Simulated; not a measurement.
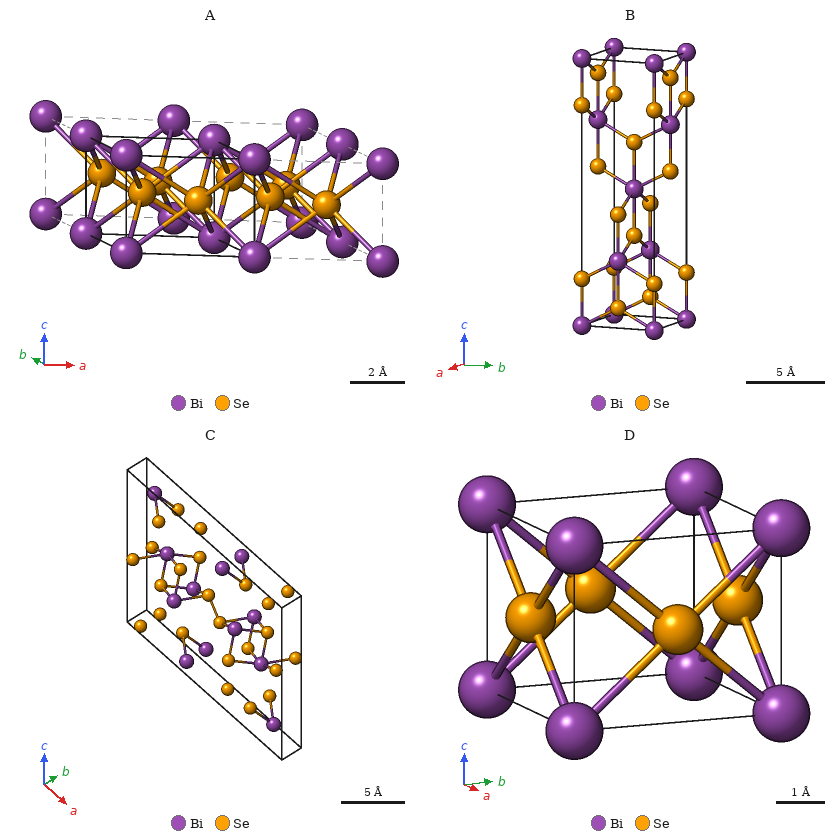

Four structures of BiSe$_{2}$, each relaxed to rest (conventional cells in solid outline, small ones repeated, each panel with its own scale). Method: DFT PBE, scalar-relativistic, plane waves, PAW, without spin polarisation.

### What are the structures shown?

A: AlB₂ type, P6/mmm; B: 12 atoms a cell on a body-centred tetragonal lattice, I4_1/amd; C: 24 atoms a cell on a base-centred monoclinic lattice, C2/m; D: 3 atoms a cell on a primitive tetragonal lattice, P4/mmm.

### Which of these is lowest in energy, and how far above it do the others lie?

C, then B (+337 meV/atom), D (+346 meV/atom) and A (+540 meV/atom), energies at zero smearing.

### Collect the results in a table.

| panel | structure | E − E(lowest) (meV/atom) | volume (Å³/atom) | gap (eV) |
| --- | --- | --- | --- | --- |
| C | C2/m | 0 | 29.9 | 0.75 |
| B | I4_1/amd | 337 | 37.6 | metal |
| D | P4/mmm | 346 | 28.8 | metal |
| A | P6/mmm | 540 | 25.0 | metal |

Some of these may be structure types tried for this composition rather than known phases, and the most stable form need not be among them. Gaps are taken on the k-mesh, the band path or extra points of each run.

Cost: 4 timed runs behind this (PBE cell relaxation; inputs of 3 to 12 atoms) took 72 s to 17 min of wall time each, on 1 to 4 threads of Intel Xeon 6975P-C (Granite Rapids) or Intel Xeon at 2.7 GHz. The hosts were shared, and the program was a development build.
